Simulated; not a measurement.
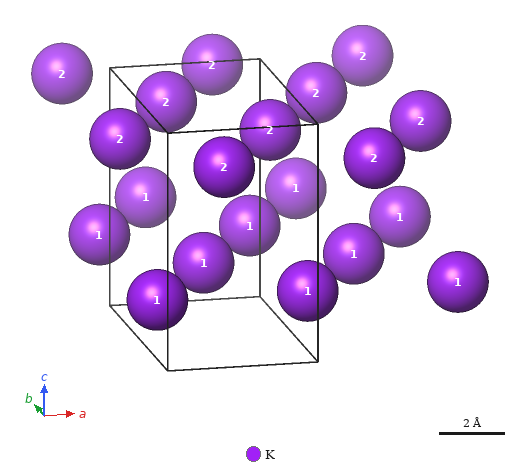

This is crystalline K (set up in Cmcm). Style: spheres-only. Shown: the conventional cell (2 times the calculation's cell), repeated 2 × 2 × 1 with one cell outlined, slightly off an axis. Lengths and directions refer to the drawn axes.

All numbers below come from DFT PBE, scalar-relativistic, plane waves, PAW. Settings: plane-wave cutoff 420 eV; occupations gaussian; smearing width 0.1 eV; no spin polarisation. The k-mesh is chosen for each cell (10×10×6, 16×16×10).

Now this is done to it. Every potassium atom is replaced by silver, which gives Ag. Cell and atoms are relaxed again (to zero pressure within 0.1 GPa, forces under 0.01 eV/Å).

The input:
```yaml
crystal:
  lattice:
    - [1.4868851688, -2.5797232133, 0.0]
    - [1.4868851688, 2.5797232133, 0.0]
    - [0.0, 0.0, 4.7150262231]
  atoms:
    - { symbol: Ag, position: [0.8335065589, 0.1664934411, 0.25] }
    - { symbol: Ag, position: [0.1664934411, 0.8335065589, 0.75] }
basis:
  ecutwfc: 420
kpoints:
  mp_grid: { grid: [16, 16, 10] }
hamiltonian:
  xc: pbe
scf:
  occupations: { method: gaussian, width: 0.1 }
output:
  forces: true
  stress: true
  eigenvalues: true
relax:
  adjacent_minimum: "off"
  f_tol: 0.01
  max_steps: 60
  cell: { stress_tol: 0.1 }
```

**What does the calculation give for the changed structure?**

The volume per atom goes from 73.67 to 17.91 Å³. Both are metals. The volume changes by −75.7 %, with a 4.793 → 2.935 Å (−38.8 %), b 8.034 → 5.086 Å (−36.7 %), c 7.653 → 4.799 Å (−37.3 %). The space group (tolerance 0.01 Å) goes from Cmcm (No. 63) to P6_3/mmc (No. 194).

The changed structure in the same view:

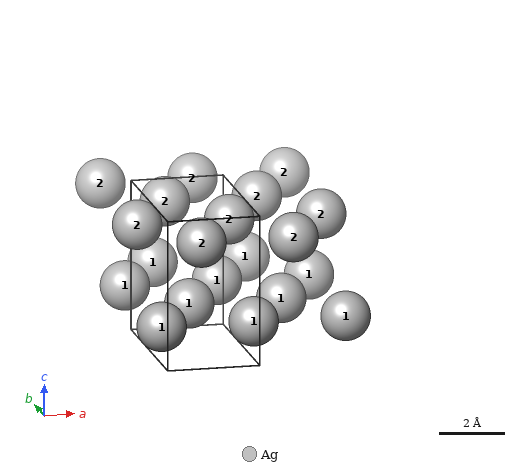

Run times: of two of the runs behind this (PBE cell relaxation; inputs of 2 atoms), the shorter needed 58 s of wall time and the longer 72 s, on 1 to 2 threads (processor not recorded). The program was a development build.
